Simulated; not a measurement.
System: LiScS2, space group R-3m, 4 atoms in the primitive cell, relaxed with r2SCAN; a = 3.690 Å, c = 18.230 Å (hexagonal axes). Starting point: PBE, built-in PAW set, no spin polarisation, no spin-orbit coupling, 4×4×4 k mesh, 420 eV cutoff, fixed occupations. Many-body step: G0W0 with empty bands 213, screening cutoff 120 eV and frequency treatment contour deformation.

In PBE the smallest gap over these k points is 1.49 eV, with direct gaps of 2.40 eV at Γ, 2.53 eV at Z and 2.85 eV at F.

> What does G0W0 give?

Over the k points that were corrected, the smallest gap goes from 1.49 eV in PBE (Γ to F) to 2.94 eV in G0W0 (Γ to F), a change of +1.45 eV (+97 %). Counted from the valence top, the lowest empty level moves by +1.75 eV at Γ, +1.75 eV at Z and +1.45 eV at F; over the 9 points that were corrected the shifts run from +1.45 to +1.75 eV: a spread of 0.30 eV on a mean of 1.62 eV, so one scissor shift describes this level only roughly. The top filled level also moves against the valence top, by −0.11 eV at F. The quasiparticle weight (renormalisation factor) lies between 0.72 and 0.75 for the top filled and first empty levels.

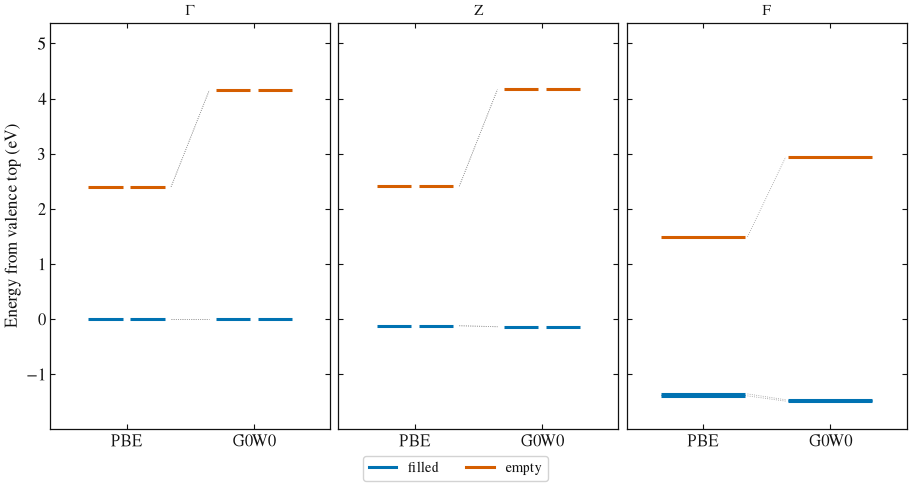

Levels at Γ, Z and F in PBE and in G0W0, each set counted from its own valence top. In reduced coordinates of the cell that was run, Z is (0.5, 0.5, 0.5) and F is (0.5, 0.5, 0).

| k point | PBE direct gap (eV) | G0W0 direct gap (eV) |
| --- | --- | --- |
| Γ | 2.40 | 4.15 |
| Z | 2.53 | 4.31 |
| F | 2.85 | 4.40 |

The k mesh is coarse (spacing up to 0.50 Å⁻¹), so the values aren't converged. The cell comes from a database of computed structures, and whether it is the stable form of this composition wasn't checked. Bands, cutoffs and mesh are finite, so these values aren't at the basis limit.

Timing: the run behind this (4 atoms in its input) took 62 s on 2 threads of Intel Xeon 6975P-C (Granite Rapids), with a peak memory of 0.56 GiB. Command: `dft run input.yaml --threads 2 --pin off --max-ram 2211MiB --backend cpu --events-out ev --progress --plain --runs-dir out`. The host was shared, and the program was a development build.
